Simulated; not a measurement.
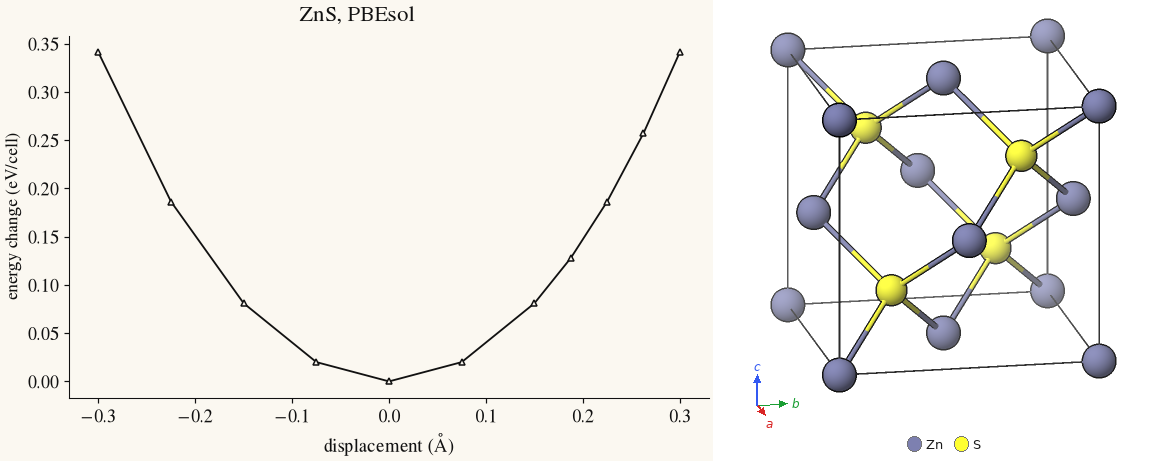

The picture above shows the energy change against displacement for ZnS, space group F-43m (No. 216). The cell is drawn beside the plot.

Starting cell:
```
CELL_PARAMETERS angstrom
5.35652 0.00000 0.00000
0.00000 -5.35652 0.00000
0.00000 0.00000 -5.35652
ATOMIC_POSITIONS crystal
Zn 0.00000 0.00000 0.00000
Zn 0.50000 0.50000 0.00000
Zn 0.50000 0.00000 0.50000
Zn 0.00000 0.50000 0.50000
S 0.75000 0.75000 0.75000
S 0.25000 0.25000 0.75000
S 0.25000 0.75000 0.25000
S 0.75000 0.25000 0.25000
```

Computed with an electronic-structure code: one atom of a crystal moved along a line, all else fixed, by plane-wave density functional theory with PAW datasets, free energies less that of the undisturbed cell, pressure positive in compression; scalar-relativistic. Level: PBEsol, no spin polarisation.

```json
{"setting": "wave cutoff", "value": "420 eV"}
{"setting": "k mesh", "value": "6×6×6"}
{"setting": "occupations", "value": "Gaussian"}
{"setting": "smearing width", "value": "0.05 eV"}
{"setting": "k shift", "value": "(0, 0, 0) (mesh steps)"}
{"setting": "start", "value": "relaxed"}
{"setting": "moved atom", "value": "1"}
{"setting": "direction", "value": "(0.7071, -0.7071, 0) (Cartesian unit vector)"}
```

The points at displacement −0.225, −0.075, 0.15 and 0.3 follow from computed ones by symmetry.

From this curve and the settings, what does the calculation give for the force along the direction (sum over moved atoms), pressure and gap on the k mesh at the same points?

The force along the direction (sum over moved atoms) falls from 2.43 eV/Å at displacement −0.3000 Å to −2.43 eV/Å at 0.3000 Å, and changes sign near 0.000 Å. The pressure goes from 0.905 GPa at displacement −0.3000 Å to 0.905 GPa at 0.3000 Å, not monotonically, with a low of −0.002 GPa at 0.0000 Å. The gap on the k mesh stays open and runs from 1.980 eV at displacement −0.3000 Å to 1.980 eV at 0.3000 Å, with its largest value, 2.086 eV, at 0.0000 Å.

```json
{"displacement (Å)": "-0.3000", "force along the direction (sum over moved atoms) (eV/Å)": "2.43", "pressure (GPa)": "0.905", "gap on the k mesh (eV)": "1.980"}
{"displacement (Å)": "-0.2250", "force along the direction (sum over moved atoms) (eV/Å)": "1.72", "pressure (GPa)": "0.500", "gap on the k mesh (eV)": "2.018"}
{"displacement (Å)": "-0.1500", "force along the direction (sum over moved atoms) (eV/Å)": "1.10", "pressure (GPa)": "0.218", "gap on the k mesh (eV)": "2.046"}
{"displacement (Å)": "-0.0750", "force along the direction (sum over moved atoms) (eV/Å)": "0.54", "pressure (GPa)": "0.052", "gap on the k mesh (eV)": "2.067"}
{"displacement (Å)": "0.0000", "force along the direction (sum over moved atoms) (eV/Å)": "0.00", "pressure (GPa)": "-0.002", "gap on the k mesh (eV)": "2.086"}
{"displacement (Å)": "0.0750", "force along the direction (sum over moved atoms) (eV/Å)": "-0.54", "pressure (GPa)": "0.052", "gap on the k mesh (eV)": "2.067"}
{"displacement (Å)": "0.1500", "force along the direction (sum over moved atoms) (eV/Å)": "-1.10", "pressure (GPa)": "0.218", "gap on the k mesh (eV)": "2.046"}
{"displacement (Å)": "0.1875", "force along the direction (sum over moved atoms) (eV/Å)": "-1.40", "pressure (GPa)": "0.344", "gap on the k mesh (eV)": "2.033"}
{"displacement (Å)": "0.2250", "force along the direction (sum over moved atoms) (eV/Å)": "-1.72", "pressure (GPa)": "0.500", "gap on the k mesh (eV)": "2.018"}
{"displacement (Å)": "0.2625", "force along the direction (sum over moved atoms) (eV/Å)": "-2.06", "pressure (GPa)": "0.687", "gap on the k mesh (eV)": "2.000"}
{"displacement (Å)": "0.3000", "force along the direction (sum over moved atoms) (eV/Å)": "-2.43", "pressure (GPa)": "0.905", "gap on the k mesh (eV)": "1.980"}
```

Run times: 7 of the runs behind this (PBEsol single point; inputs of 8 atoms) took 11 to 58 s of wall time each (median 43 s), on one thread of Arm Neoverse V2. Launch command: `dft run input.yaml --threads 1 --pin off --max-ram 2560MiB --backend cpu --events-out ev --progress --plain --runs-dir out`. The hosts were shared, and the program was a development build.
